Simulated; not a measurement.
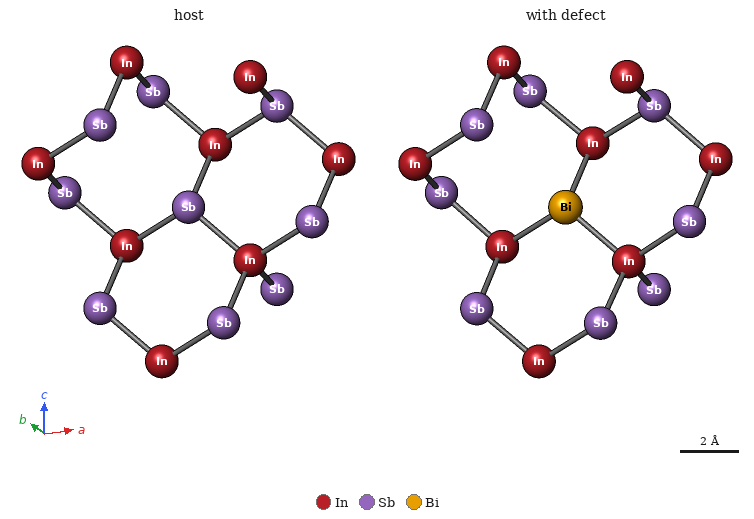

Left: perfect InSb. Right: the same region with one point defect, after relaxing the atoms in a supercell of 32 sites. A ball-and-stick model of the atoms within 6.0 Å of one point, in a slice 5.0 Å thick across the line of sight, seen slightly off an axis.

All numbers below come from an electronic-structure code, DFT PBE, scalar-relativistic, plane waves, PAW. (plane-wave cutoff 420 eV; k-point mesh 3 × 3 × 3; occupations gaussian; smearing width 0.1 eV; no spin polarisation) The cell is small and the k-mesh coarse, so the numbers are rough. The axes drawn are those of the host's conventional cell.

What kind of defect was made?

An antimony atom is replaced by bismuth.

The charge state of the cell is 0.

How does the lattice respond?

In the host the Sb atom has 4 In at 2.87 Å; the Bi atom ends with 4 In at 2.94 Å. Of the host's atoms, an indium atom moves furthest from its site, by 0.07 Å. Relaxing the atoms from the host's sites lowers the energy by 0.04 eV. At a tolerance of 0.02 Å the relaxed supercell has space group I-43m.

Wall-clock times with 32 atoms in the input, where recorded: PBE single point, 50 s; PBE relaxation, 3.5 min. They ran on 4 threads of Intel Xeon Platinum 8259CL (Skylake/Cascade Lake). The times give a sense of scale, and aren't a controlled comparison. The machines were shared, so the times are rough. The program was a development build.
